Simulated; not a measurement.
A series of calculations on Pt

Part 1: Scan

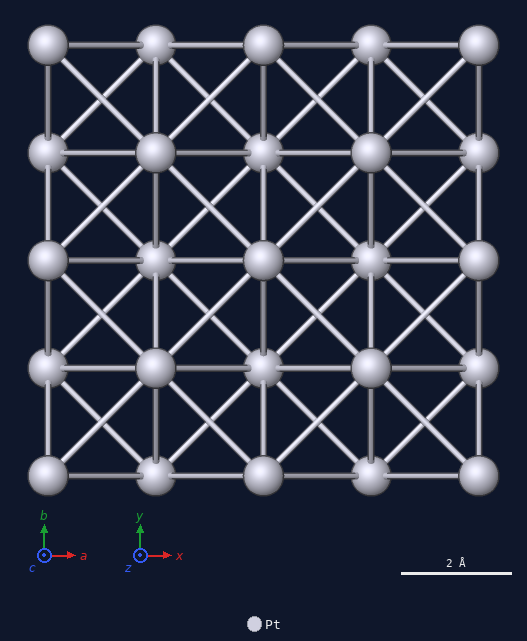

A scan of crystalline Pt (Fm-3m): the cell is strained in shear in the xy plane, with the atoms kept at their fractional coordinates. x, y and z are the Cartesian axes of the input. The picture shows the reference cell. A ball-and-stick model of the conventional cell (4 times the calculation's cell), repeated 2 × 2 × 2 with one cell outlined, seen along the c axis. Lengths and directions refer to the drawn axes.

Theory: DFT PBEsol, scalar-relativistic, plane waves, PAW. (plane-wave cutoff 420 eV; k-point mesh 20 × 20 × 20; occupations gaussian; smearing width 0.15 eV; no spin polarisation). Energies (free energies at the smearing named) are counted from the cell as listed in its source, which wasn't relaxed.

Input file:
```yaml
crystal:
  lattice:
    - [0.0, 1.9579, 1.9579]
    - [1.9579, 0.0, 1.9579]
    - [1.9579, 1.9579, 0.0]
  atoms:
    - { symbol: Pt, position: [0.0, 0.0, 0.0] }
basis:
  ecutwfc: 420
kpoints:
  mp_grid: { grid: [20, 20, 20] }
hamiltonian:
  xc: pbesol
scf:
  occupations: { method: gaussian, width: 0.15 }
output:
  forces: true
  stress: true
  eigenvalues: true
```

Command:
```bash
dft run input.yaml --threads 1 --pin off --max-ram 2560MiB --backend cpu --events-out ev --progress --plain --runs-dir out
```

### Predict the energy profile (the strain: −0.0600, −0.0450, −0.0300, −0.0150, 0.0000, 0.0075, 0.0150, 0.0225, 0.0300, 0.0375, 0.0450, 0.0525, 0.0600).

```tsv
engineering shear strain	energy change (meV/atom)
−0.0600	14.4
−0.0450	7.9
−0.0300	3.5
−0.0150	0.9
0.0000	0.0
0.0075	0.2
0.0150	0.9
0.0225	1.9
0.0300	3.5
0.0375	5.4
0.0450	7.9
0.0525	10.9
0.0600	14.4
```

Points that are alike by symmetry were computed once.

The lowest computed point lies at the strain 0.00 (0.0 meV/atom). At the ends of the scan the energy is 14.4 meV/atom (−0.06) and 14.4 meV/atom (0.06). The curvature at zero strain, (1/V) d²E/dε², is about 81 GPa; it is C₆₆ with clamped ions. The distortion takes the space group from Fm-3m to Immm. At the strain −0.06 the cell of the drawing goes a 3.916 → 3.918 Å, b 3.916 → 3.918 Å, γ 90.0° → 93.4°.

Part 2: Scan

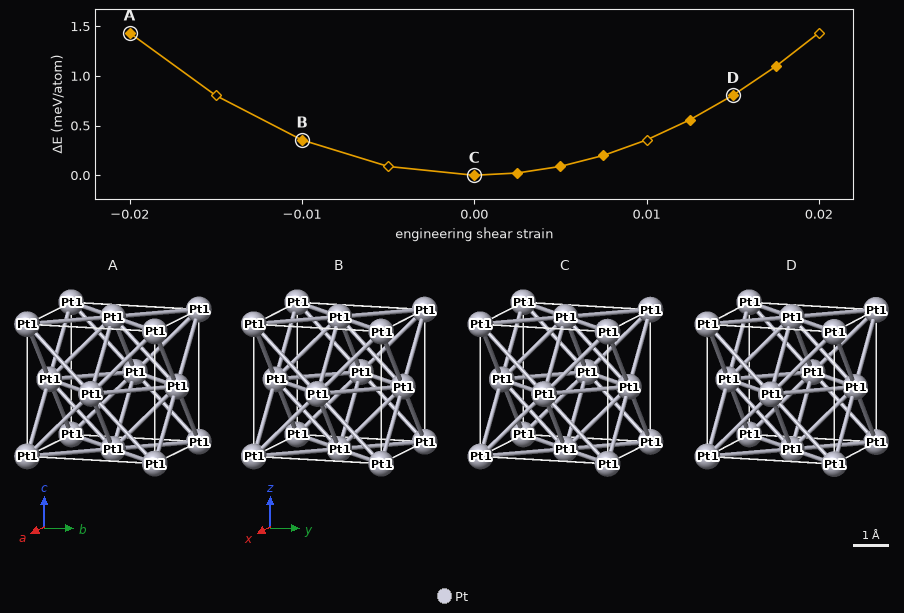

Energy scan for crystalline Pt (Fm-3m), in which the cell is strained in shear in the xy plane, with the atoms kept at their fractional coordinates. x, y and z are the Cartesian axes of the input. The lettered frames are marked on the plot. Hollow markers are points alike by symmetry, not computed again. A ball-and-stick model of the conventional cell (4 times the calculation's cell), seen slightly off an axis. Lengths and directions refer to the drawn axes.

The calculation used an electronic-structure code, DFT r2SCAN, scalar-relativistic, plane waves, PAW. Settings: plane-wave cutoff 500 eV; k-point mesh 20 × 20 × 20; occupations gaussian; smearing width 0.15 eV; no spin polarisation. Energies (free energies at the smearing named) are counted from the cell as listed in its source, which wasn't relaxed.

> Describe the profile.

The lowest computed point lies at the strain 0.00 (0.00 meV/atom). The unrelaxed reference is under a pressure of 5.4 GPa. The distortion takes the space group from Fm-3m to Immm. At the strain −0.02 the cell of the drawing goes γ 90.0° → 91.1°.

Part 3: Energy map

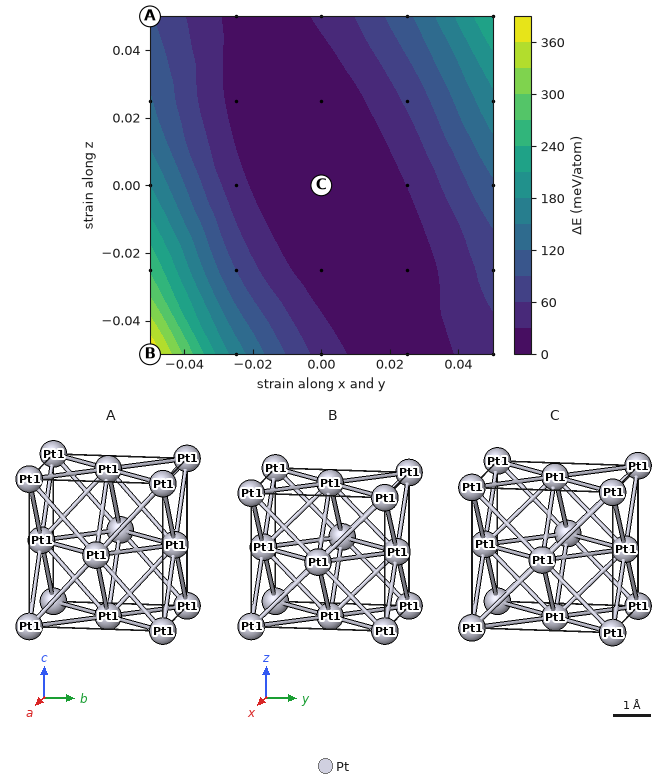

Energy scan for solid Pt (Fm-3m), in which the cell is strained equally along x and y and separately along z, with the atoms kept at their fractional coordinates. x, y and z are the Cartesian axes of the input. The map is interpolated between the computed points (dots). The lettered frames are marked on it. Style: ball-and-stick. Shown: the conventional cell (4 times the calculation's cell), slightly off an axis. Lengths and directions refer to the drawn axes.

All numbers below come from DFT PBEsol, scalar-relativistic, plane waves, PAW. Settings: plane-wave cutoff 420 eV; k-point mesh 20 × 20 × 20; occupations gaussian; smearing width 0.15 eV; no spin polarisation. Energies (free energies at the smearing named) are counted from the cell as listed in its source, which wasn't relaxed.

> What does the map show?

In pairs of (strain along x and y; strain along z): the lowest computed point lies at (0.000, 0.000) (0 meV/atom), the highest at (−0.050, −0.050) (390 meV/atom). The valley is tilted: raising the in-plane strain is made harder by raising the strain along z. Over the ranges scanned the energy rises more along the first axis, the in-plane strain. The pressure runs from −27.9 GPa at (0.050, 0.050) to 67.6 GPa at (−0.050, −0.050). The frames lie at A (−0.050, 0.050): 92 meV/atom, B (−0.050, −0.050): 390 meV/atom, C (0.000, 0.000): 0 meV/atom.

The computed points:

Rows: strain along x and y; columns: strain along z; values in meV/atom.

```tsv
	−0.050	−0.025	0.000	0.025	0.050
−0.050	390	267	179	123	92
−0.025	166	89	42	21	21
0.000	49	12	0	9	35
0.025	15	13	30	64	113
0.050	45	72	115	171	238
```

Part 4: Energy map

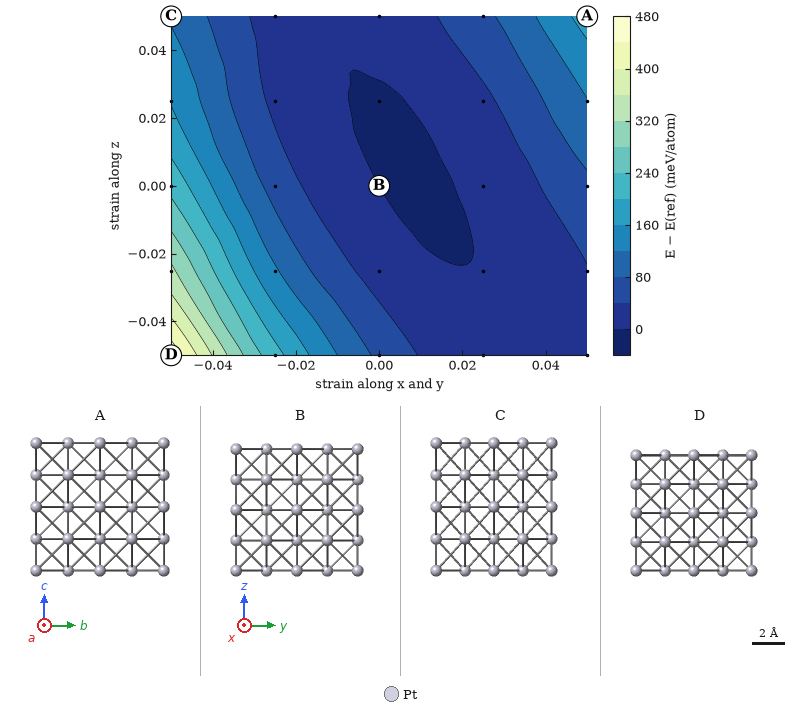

Energy scan for a crystal of Pt (Fm-3m), in which the cell is strained equally along x and y and separately along z, with the atoms kept at their fractional coordinates. x, y and z are the Cartesian axes of the input. The map is interpolated between the computed points (dots). The lettered frames are marked on it. A ball-and-stick model of the conventional cell (4 times the calculation's cell), repeated 2 × 2 × 2 with one cell outlined, seen along the a axis. Lengths and directions refer to the drawn axes.

Method: DFT r2SCAN, scalar-relativistic, plane waves, PAW. Settings: plane-wave cutoff 500 eV; k-point mesh 20 × 20 × 20; occupations gaussian; smearing width 0.15 eV; no spin polarisation. Energies (free energies at the smearing named) are counted from the cell as listed in its source, which wasn't relaxed.

What does the map show?

In pairs of (strain along x and y; strain along z): the lowest computed point lies at (0.000, 0.025) (−2 meV/atom), the highest at (−0.050, −0.050) (465 meV/atom). The valley is tilted: raising the in-plane strain is made harder by raising the strain along z. Over the ranges scanned the energy rises more along the first axis, the in-plane strain. The pressure runs from −24.3 GPa at (0.050, 0.050) to 74.4 GPa at (−0.050, −0.050). The frames lie at A (0.050, 0.050): 177 meV/atom, B (0.000, 0.000): 0 meV/atom, C (−0.050, 0.050): 115 meV/atom, D (−0.050, −0.050): 465 meV/atom.

The computed points:

Rows: strain along x and y; columns: strain along z; values in meV/atom.

```
        −0.050  −0.025  0.000  0.025  0.050
−0.050     465     328    228    158    115
−0.025     215     125     66     32     21
 0.000      72      24      0     −2     13
 0.025      14       1      8     32     71
 0.050      21      39     72    119    177
```

Wall times, where recorded: PBEsol single point (32 runs), 2.6 to 19 s each; r2SCAN single point (33 runs), 5 to 38 s each. They ran on one thread of Intel Xeon Platinum 8259CL (Skylake/Cascade Lake). Each time covers all that its run computed. The hosts were shared with other jobs. The program was a development build.
